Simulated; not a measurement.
```xyz
8
Lattice="5.2692 0.0000 0.0051 0.0000 3.7004 0.0000 -1.1884 0.0000 9.1774" Properties=species:S:1:pos:R:3 pbc="T T T"
Zr    3.3588    2.7753    3.1079
Zr    0.7219    0.9251    6.0746
Se   -0.4285    2.7753    7.7289
Se    4.5093    0.9251    1.4537
Se    1.9590    2.7753    7.6091
Se    2.1217    0.9251    1.5734
Se    0.7193    2.7753    4.0794
Se    3.3615    0.9251    5.1031
```

Space group P2₁/m.

Method: Kohn-Sham DFT of a periodic cell, PBEsol with D4, built-in PAW.

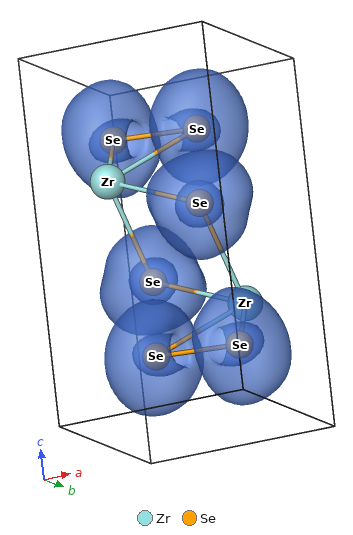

ZrSe₃. Isosurface of the ELF at 0.65 (blue), seen at an oblique angle. Only the valence region is drawn (cores and ρ < 0.01 e/Å³ removed). Sticks mark near contacts.

Question: What do the ELF domains correspond to?

Answer: The surface consists of six regions wrapped around Se (the valence shell of each), counted in one cell of 8 atoms. Any copies at cell faces, edges or corners count once. Along the contacts the grid gives the following. Se–Se (2.39 Å): the ELF peaks at about 0.60 between the atoms. Zr–Se (2.70 Å): the ELF is about 0.45 at the midpoint.

Timing: the PBEsol+D4 cell relaxation behind this (8 atoms in its input) took 62 s of wall time on 4 threads of Arm Neoverse V2, with a peak memory of 0.82 GiB. The host was shared, so the time is rough. The program was a development build.
